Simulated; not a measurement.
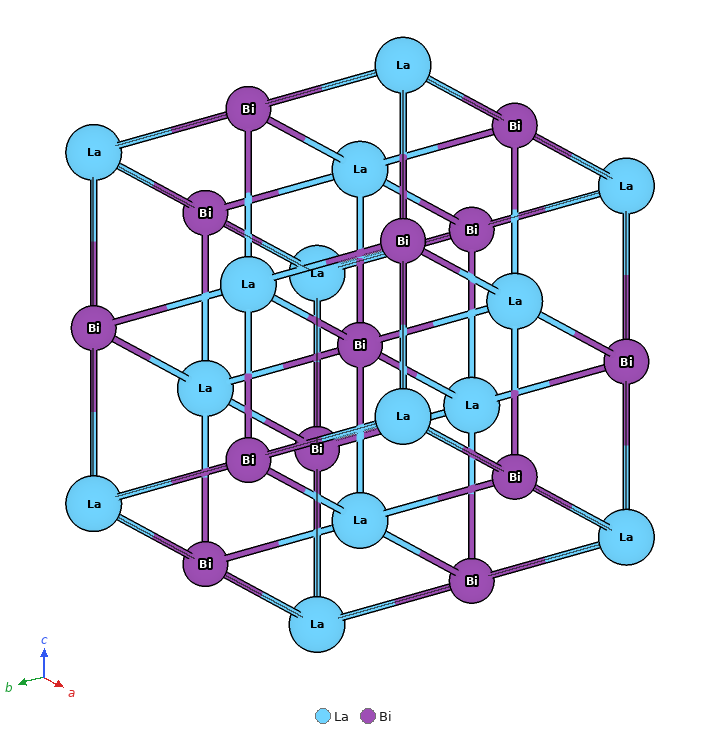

The image is a ball-and-stick drawing of a crystal, viewed from a general direction. The lines enclose the conventional unit cell; boundary atoms appear with their images.

The bonds drawn are Bi–La up to 4.14 Å (cut-off distances).

Question: What composition does the cell have?

Answer: LaBi. The cell holds 4 La, 4 Bi, counting shared atoms by their share.

Question: What are the crystal system and the lattice centring?

Answer: Face-centred cubic.

Question: Determine the space group.

Answer: Fm-3m (No. 225), with La on 4a and Bi on 4b.

Question: Structure type?

Answer: Rock salt (NaCl type).

Question: How is Bi coordinated?

Answer: Six La in an octahedral arrangement.

Origin of the cell: a structure as deposited in the Crystallography Open Database. Earlier steps of the study may have refined or changed the cell and positions. An electronic-structure calculation with the program was run on it.

The run behind this (2 atoms in its input) took 40 s of wall time on one thread (processor not recorded). The program was a development build.
